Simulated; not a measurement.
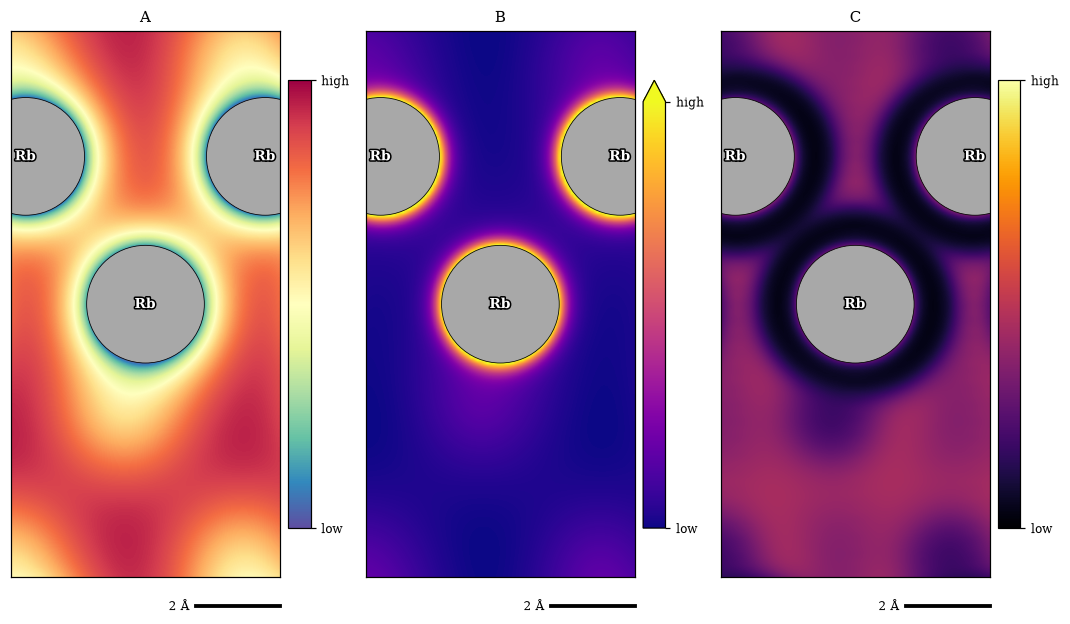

Rb: 3 fields on the (010) plane of the conventional cell, with unlabelled colour scales. Grey discs cover the atomic cores.

Space group Pnma; not relaxed (largest force 0.8 eV/Å).

The calculation used Kohn-Sham DFT of a periodic cell, PBE, built-in PAW.

Question: Which field does each panel show? The fields are: electron localisation function, electrostatic potential energy of an electron and valence pseudo-density.

Answer: Panel A: electrostatic potential energy of an electron (low next to the atoms, rising into the space between them). Panel B: valence pseudo-density. Panel C: electron localisation function.

The PBE single point behind this (4 atoms in its input) needed 4.3 s (wall time) on 2 threads of Arm Neoverse V2, with a peak memory of 0.52 GiB. The host was shared, and the program was a development build.
